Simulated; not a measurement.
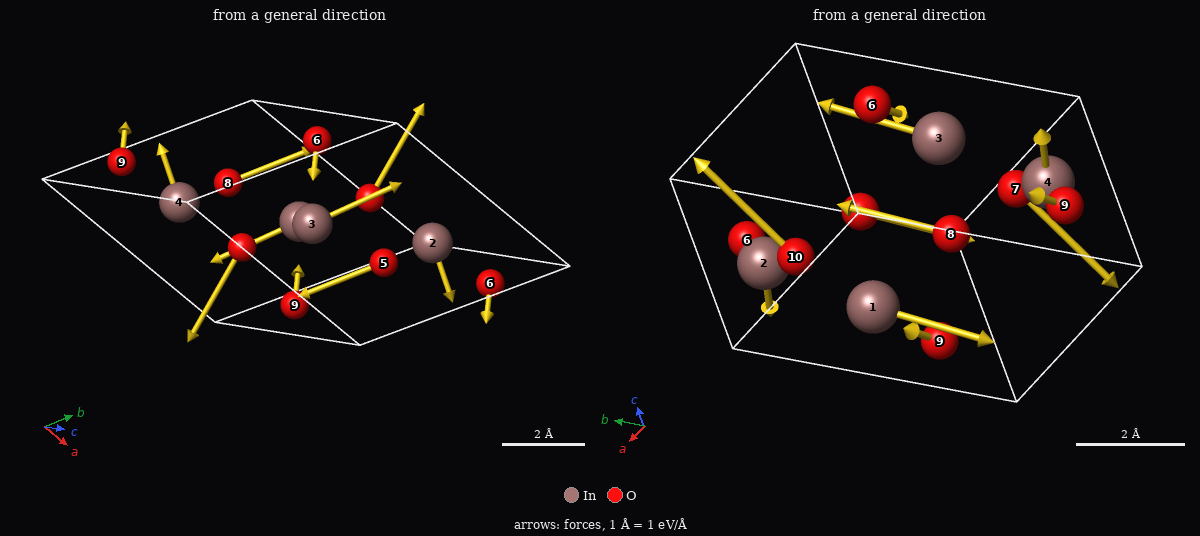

The crystal in a spheres-only representation, seen from two general directions. The wireframe shows the cell (the run's own, in a reduced setting). The arrows are the computed forces on the atoms.

System: In2O3. The numbers come from DFT r2SCAN, scalar-relativistic, plane waves, PAW, using 500 eV cutoff, k-points about 0.23 Å⁻¹ apart, Gaussian smearing of 0.05 eV, no spin polarisation.

Q: Is this an equilibrium geometry?

A: No. The atoms still feel forces of up to about 2.4 eV/Å, far above a usual threshold of 0.01 to 0.03 eV/Å.

Q: Name the atom under the greatest force.

A: O7 and O10, about 2.4 eV/Å.

The structure was taken from a structure as deposited in the Crystallography Open Database. The cell was then strained or its atoms displaced on purpose. It was the input of a calculation with the program.

Timing: the r2SCAN single point behind this (10 atoms in its input) took 13 s of wall time on 2 threads of AMD EPYC 9R45 (Zen 5), with a peak memory of 1.3 GiB. The host was shared with other jobs. The program was a development build.
